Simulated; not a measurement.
Band-structure calculation, with input and output: AgI (part 2 of 2)

The same run, continued: AgI (P4/nmm, 4 atoms in the cell); DFT, HSE06, plane waves, PAW, no spin polarisation; cutoff 420 eV, 4×4×4 k-mesh, fixed occupations. The structure derives from a Materials Project entry. The geometry comes from this level: r2scan-rvv10 (a point of a series of strains). It belongs to a series of runs on one base structure; here: uniaxial_z strain -4.1%.

Geometry of the input (Å; fractional positions):
```
4.3953  0.0000  0.0000
0.0000  4.3953  0.0000
0.0000  0.0000  6.1671
Ag 0.0000  0.0000  0.0000
Ag 0.5000  0.5000  0.0000
I  0.0000  0.5000  0.6995
I  0.5000  0.0000  0.3005
```

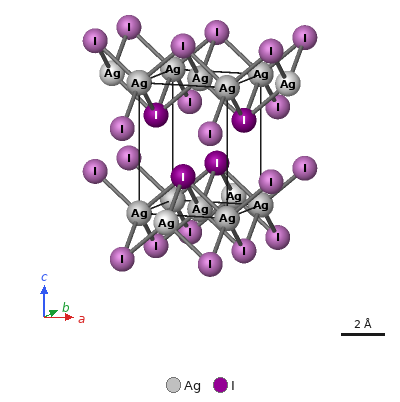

Fig. 1: The input geometry (ball-and-stick view of the cell of the calculation, seen slightly off an axis; neighbours outside the cell are drawn fainter). An atom can appear more than once, as a periodic image.

The program's output, continued
```
SCF iter   1: F=—  HF=-30224.059659 eV  |F-HF|=—  |Δ(HF+E_count)|=         —  Δρ=8.15e-3  dr2=8.91e-2  ethr=1.85e-6  ⟨swp⟩=6.2  Hψ=3378  notcnv=0
preconditioner: auto → none  [insulator: Δε(μ)=2.280 eV  Ē_g=10.536 eV  n_scr=36 (ndim 8)  ℏωp=20.4 eV  f_vac=0.127]
SCF iter   2: F=—  HF=-30224.037693 eV  |F-HF|=—  |Δ(HF+E_count)|=   2.20e-2  Δρ=3.56e-3  dr2=1.28e-2  ethr=1.85e-6  ⟨swp⟩=4.2  Hψ=2709  notcnv=0
SCF iter   3: F=—  HF=-30224.050655 eV  |F-HF|=—  |Δ(HF+E_count)|=   1.30e-2  Δρ=1.71e-3  dr2=3.05e-3  ethr=1.85e-6  ⟨swp⟩=4.0  Hψ=2584  notcnv=0
SCF iter   4: F=—  HF=-30224.050051 eV  |F-HF|=—  |Δ(HF+E_count)|=   6.04e-4  Δρ=6.81e-4  dr2=3.56e-4  ethr=1.85e-6  ⟨swp⟩=3.0  Hψ=1890  notcnv=0
SCF iter   5: F=—  HF=-30224.050826 eV  |F-HF|=—  |Δ(HF+E_count)|=   7.75e-4  Δρ=4.02e-4  dr2=1.85e-4  ethr=4.00e-7  ⟨swp⟩=3.6  Hψ=2064  notcnv=0
iter 6 solved again at ethr=5.55e-9 eV; its pass at ethr=2.52e-7 eV (dr2=3.99e-6 eV) is discarded
SCF iter   6: F=-30224.050770 eV  HF=-30224.050774 eV  |F-HF|=3.31e-6  |Δ(HF+E_count)|=   5.23e-5  Δρ=4.45e-5  dr2=4.92e-6  ethr=5.55e-9  ⟨swp⟩=3.0  Hψ=3834  notcnv=0
SCF 2 stopped early in 6 iterations: F = -30224.050770 eV  dr2 = 4.92e-6
  Residual-converged pass: ⟨swp⟩=3.4  Hψ=2184  notcnv=0  max |occ|·‖R‖ = 6.5e-6 eV (tolerance 6.7e-6 eV)  dr2=5.02e-6  dr2_onsite=2.73e-7  max |Δocc| = 0.0e0
  greatest PAW one-centre occupation: 1.001 electrons in one spin orbital (limit 2), on the Ag atom at site 1 (counted from 0), in its partial waves of l = 0
hybrid outer 1: dexx = +1.876e-2 eV, tail = 6.82e-5 eV
Exchange kernel: α = 0.2500, screened, ω = 0.2079 Å⁻¹, Wigner–Seitz truncation, v(0) = 1043.1297 eV·Å³, q-mesh 4×4×4, nearest image of the exchange supercell L = 17.58 Å, pair-density grid 24×24×27, without the augmentation charges, whose exchange is taken in its separable form by FFT convolution over the k-point mesh (sized by the pseudopotential files, 30×30×45 at the most), smooth part of the exact exchange by density-matrix convolution
Frozen-core exchange: fock
SCF iter   1: F=—  HF=-30224.050857 eV  |F-HF|=—  |Δ(HF+E_count)|=         —  Δρ=5.29e-5  dr2=2.95e-6  ethr=4.73e-7  ⟨swp⟩=3.0  Hψ=1837  notcnv=0
preconditioner: auto → none  [insulator: Δε(μ)=2.280 eV  Ē_g=10.451 eV  n_scr=36 (ndim 8)  ℏωp=20.4 eV  f_vac=0.135]
SCF iter   2: F=—  HF=-30224.050857 eV  |F-HF|=—  |Δ(HF+E_count)|=   3.05e-7  Δρ=1.78e-5  dr2=2.32e-7  ethr=3.41e-9  ⟨swp⟩=3.9  Hψ=2249  notcnv=0
SCF iter   3: F=—  HF=-30224.050858 eV  |F-HF|=—  |Δ(HF+E_count)|=   6.52e-7  Δρ=6.40e-6  dr2=6.56e-8  ethr=2.20e-10  ⟨swp⟩=4.4  Hψ=2252  notcnv=0  defer=1
SCF iter   4: F=—  HF=-30224.050858 eV  |F-HF|=—  |Δ(HF+E_count)|=   2.10e-8  Δρ=1.17e-6  dr2=1.86e-9  ethr=8.56e-11  ⟨swp⟩=3.3  Hψ=2061  notcnv=0
SCF iter   5: F=-30224.050858 eV  HF=-30224.050858 eV  |F-HF|=2.91e-11  |Δ(HF+E_count)|=  1.09e-10  Δρ=2.21e-7  dr2=4.49e-10  ethr=2.25e-12 (applied; sched 2.03e-12)  ⟨swp⟩=3.0  Hψ=2008  notcnv=0
SCF 3 converged in 5 iterations: F = -30224.050858 eV  dr2 = 4.49e-10
  Residual-converged pass: ⟨swp⟩=2.9  Hψ=1774  notcnv=0  max |occ|·‖R‖ = 6.3e-7 eV (tolerance 6.3e-7 eV)  dr2=4.44e-10  dr2_onsite=8.49e-12  max |Δocc| = 0.0e0
hybrid outer 2: dexx = +1.046e-6 eV, tail = 4.30e-8 eV, Δε = 3.14e-3 eV (about 9.38e-5 eV left of the loop's levels), ΔF = 2.87e-3 eV/Å (tail 8.43e-4)
NSCF: frozen V_eff on 6 k-points
hybrid SCF converged: 2 outer / 11 inner (+2 warm-up), last move |dexx| = 1.05e-6 eV, tail = 4.30e-8 eV
Stability not checked: this state was not tested for a lower state beside it, because the functional holds exact exchange (a hybrid, or Hartree-Fock), whose exchange loop this test does not read (fock_operator; see scf.lower_state_search)
Free energy (F): -30224.050858 eV
Frozen-core exchange: fock
Harris-Foulkes:  -30224.050858 eV  (|F-HF|=2.91e-11)
Internal energy: -30224.050858 eV  (E = F + TS)
E sigma→0 (E₀):  -30224.050858 eV
Fermi energy:    8.005215 eV
--- Per-component energies (eV) ---
  E_band       = -1609.304822
  E_kinetic    = 1436.716800
  E_local      = -10794.731233  (includes V_loc(G=0)·N_el)
  E_nonlocal   = -15.130005
  E_hartree    = 5168.744570
  E_xc         = -500.266874
  E_vxc        = -576.079302  (∫ρ·V_xc dr)
  E_exx        = -260.831140  (= α·E_x^exact, valence–valence)
  E_paw        = -17321.664976  (= ΣΔE_a)
  E_vpaw       = -1475.909999  (= ΣTr[D̂ρ^β])
  E_aug_tail   = 0.000550  (compensation charges beyond the density's cutoff)
  E_ewald      = -7935.015816
  E_core_change = -1.872733  (= ΣΔE_core)
  E_smearing   = -0.000000  (= −TS)
  E_closure    = -0.000000  (closes the sum)
  Σ components = -30224.050858   (vs F -30224.050858, Δ=-3.64e-12)
--- Forces (eV/Å), atoms counted from 1 ---
  atom   1  Ag     0.00000000     0.00000000     0.00000000
  atom   2  Ag     0.00000000     0.00000000     0.00000000
  atom   3  I     -0.00000000     0.00000000     0.09084643
  atom   4  I      0.00000000     0.00000000    -0.09084643
  max |Σ_I F_I| component: 1.39e-17 eV/Å
--- Stress (GPa, compression-positive) ---
        2.539456       0.000000       0.000000
        0.000000       2.539456       0.000000
        0.000000       0.000000       1.899669
  P = ⅓ Tr σ = 2.3262 GPa (23.262 kbar)
--- Band table (eV; the first three rows and the last of 18) ---
  k-point 0: bands = ["-87.4118", "-87.4074", "-49.6467", "-49.6467", "-49.6067", "-49.6067", "-49.5992", "-49.5932", "-39.1779", "-39.1776", "-39.1669", "-39.1669", "-39.1660", "-39.1660", "-39.1205", "-39.1199", "-39.1177", "-39.1168", "-5.9887", "-5.2013", "2.3146", "2.6657", "2.8065", "2.8065", "2.8093", "3.7441", "3.7441", "4.1591", "4.4202", "4.4712", "4.9770", "5.8345", "5.8345", "7.0886", "8.0052", "8.0052", "10.2854", "12.8850", "13.0863", "14.2718", "14.2718"]
  k-point 1: bands = ["-87.4118", "-87.4074", "-49.6467", "-49.6467", "-49.6067", "-49.6067", "-49.5992", "-49.5932", "-39.1780", "-39.1775", "-39.1670", "-39.1670", "-39.1659", "-39.1659", "-39.1204", "-39.1200", "-39.1177", "-39.1168", "-5.8980", "-5.3100", "2.2826", "2.6757", "2.7515", "2.7515", "2.8095", "3.7792", "3.7792", "4.1667", "4.4202", "4.6292", "4.9769", "6.0855", "6.0855", "6.7002", "7.6557", "7.6557", "11.1020", "13.0566", "13.2130", "14.5358", "14.6362"]
  k-point 2: bands = ["-87.4118", "-87.4074", "-49.6467", "-49.6467", "-49.6067", "-49.6067", "-49.5992", "-49.5932", "-39.1780", "-39.1775", "-39.1671", "-39.1671", "-39.1658", "-39.1658", "-39.1203", "-39.1201", "-39.1177", "-39.1168", "-5.7483", "-5.4776", "2.2593", "2.6798", "2.7021", "2.7021", "2.8096", "3.8080", "3.8080", "4.1744", "4.4202", "4.8085", "4.9769", "6.3587", "6.5345", "6.5345", "7.1170", "7.1170", "12.3220", "13.0493", "13.5605", "13.6517", "15.0842"]
  k-point 17: bands = ["-87.4096", "-87.4096", "-49.6495", "-49.6495", "-49.6036", "-49.6036", "-49.5962", "-49.5962", "-39.1776", "-39.1776", "-39.1671", "-39.1671", "-39.1659", "-39.1659", "-39.1199", "-39.1199", "-39.1172", "-39.1172", "-5.2927", "-5.2927", "2.7908", "2.7908", "3.3070", "3.3070", "3.4617", "3.4617", "3.5563", "3.5563", "4.1743", "4.1743", "4.8042", "4.8042", "5.4265", "5.4265", "6.0542", "6.0542", "13.8614", "13.8614", "13.8748", "13.8748", "15.8450"]
```

File bands.tsv
```
# k_distance	band_0	band_1	band_2	band_3	band_4	band_5	band_6	band_7	band_8	band_9	band_10	band_11	band_12	band_13	band_14	band_15	band_16	band_17	band_18	band_19	band_20	band_21	band_22	band_23	band_24	band_25	band_26	band_27	band_28	band_29	band_30	band_31	band_32	band_33	band_34	band_35	band_36	band_37	band_38	band_39	band_40
# fermi_ev = 8.005215
# lock_threshold_ev = 1e-6
# [0, 0, 0] at k_distance = 0.000000
# [0, 0.5, 0] at k_distance = 0.714757
# [0.5, 0.5, 0] at k_distance = 1.429515
# [0, 0, 0.5] at k_distance = 2.561442
# [0, 0.5, 0.5] at k_distance = 3.276199
# [0.5, 0.5, 0.5] at k_distance = 3.990956
# levels_relative_to = fermi_ev
# free_energy_ev = -30224.050858
# largest_residual_norms_ev = 4.715e-5 4.714e-5 9.528e-5 9.532e-5 1.556e-4 1.637e-4 1.334e-4 1.239e-4 7.141e-5 7.161e-5 6.875e-5 6.896e-5 7.263e-5 7.283e-5 5.875e-5 6.117e-5 7.274e-5 7.448e-5 2.418e-4 2.421e-4 1.344e-3 1.023e-3 1.645e-3 1.962e-3 1.738e-3 1.743e-3 1.817e-3 1.820e-3 2.235e-3 2.239e-3 1.573e-3 1.576e-3 1.220e-3 1.220e-3 1.094e-3 2.365e-3 1.580e-3 1.588e-3 1.908e-3 1.937e-3 1.564e-3
0.000000	-95.417045	-95.412590	-57.651962	-57.651962	-57.611905	-57.611905	-57.604454	-57.598419	-47.183109	-47.182810	-47.172089	-47.172089	-47.171225	-47.171225	-47.125707	-47.125137	-47.122907	-47.122054	-13.993959	-13.206478	-5.690659	-5.339519	-5.198695	-5.198695	-5.195879	-4.261068	-4.261068	-3.846135	-3.585031	-3.533975	-3.028212	-2.170677	-2.170677	-0.916585	0.000000	0.000000	2.280186	4.879782	5.081081	6.266589	6.266589
0.714757	-95.414821	-95.414821	-57.631931	-57.631931	-57.631792	-57.631792	-57.601418	-57.601418	-47.182899	-47.182899	-47.171703	-47.171703	-47.171671	-47.171671	-47.125275	-47.125275	-47.122408	-47.122408	-13.457964	-13.457964	-5.206120	-5.206120	-4.842959	-4.842959	-4.353156	-4.353156	-4.285764	-4.285764	-4.093336	-4.093336	-3.596003	-3.596003	-1.902940	-1.902940	-0.850926	-0.850926	4.839121	4.839121	5.961692	5.961692	8.617350
1.429515	-95.414826	-95.414826	-57.654770	-57.654770	-57.608774	-57.608774	-57.601421	-57.601421	-47.182851	-47.182851	-47.172431	-47.172431	-47.171018	-47.171018	-47.125138	-47.125138	-47.122371	-47.122371	-13.297914	-13.297914	-5.451607	-5.451607	-4.858971	-4.858971	-4.647272	-4.647272	-4.381564	-4.381564	-3.830502	-3.830502	-2.478344	-2.478344	-2.124191	-2.124191	-2.078891	-2.078891	3.970511	3.970511	4.192999	4.192999	10.751551
2.561442	-95.417042	-95.412590	-57.651950	-57.651950	-57.611915	-57.611915	-57.604444	-57.598437	-47.183214	-47.182706	-47.172294	-47.172294	-47.171011	-47.171011	-47.125493	-47.125350	-47.122899	-47.122058	-13.753542	-13.482794	-5.745905	-5.325448	-5.303126	-5.303126	-5.195591	-4.197178	-4.197178	-3.830855	-3.585060	-3.196702	-3.028355	-1.646526	-1.470749	-1.470749	-0.888201	-0.888201	4.316783	5.044089	5.555300	5.646487	7.078990
3.276199	-95.414824	-95.414824	-57.631935	-57.631935	-57.631808	-57.631808	-57.601443	-57.601443	-47.182898	-47.182898	-47.171709	-47.171709	-47.171679	-47.171679	-47.125279	-47.125279	-47.122412	-47.122412	-13.448434	-13.448434	-4.913266	-4.913266	-4.856730	-4.856730	-4.700081	-4.700081	-4.288894	-4.288894	-4.191325	-4.191325	-4.072165	-4.072165	-0.772625	-0.772625	-0.750640	-0.750640	3.437457	3.437457	7.148476	7.148476	7.357077
3.990956	-95.414823	-95.414823	-57.654762	-57.654762	-57.608781	-57.608781	-57.601413	-57.601413	-47.182833	-47.182833	-47.172328	-47.172328	-47.171102	-47.171102	-47.125135	-47.125135	-47.122374	-47.122374	-13.297927	-13.297927	-5.214440	-5.214440	-4.698191	-4.698191	-4.543527	-4.543527	-4.448921	-4.448921	-3.830877	-3.830877	-3.200990	-3.200990	-2.578743	-2.578743	-1.951064	-1.951064	5.856204	5.856204	5.869593	5.869593	7.839751
```

Summary

| quantity | value |
| --- | --- |
| outcome | converged |
| space group (tolerance 0.01 Å) | P4/nmm (129) |
| electrons treated | 72 |
| free energy | −30224.0509 eV |
| Fermi energy | 8.005 eV |
| gap on the k-point mesh | 2.28 eV |
| pressure | 2.33 GPa |
| largest force (length of the vector) | 0.091 eV/Å |
| hardware | 4 threads of Arm Neoverse V1, 24 GiB of memory available, shared host |
| wall time | 69 s (CPU time 4.2 min) |
| peak memory | 2.4 GiB |

Notes

Warnings of the run: the exchange loop's threshold is looser than advised for the stress; the SCF threshold is looser than advised for the printed stress. Spin-orbit coupling is left out, which matters for I.
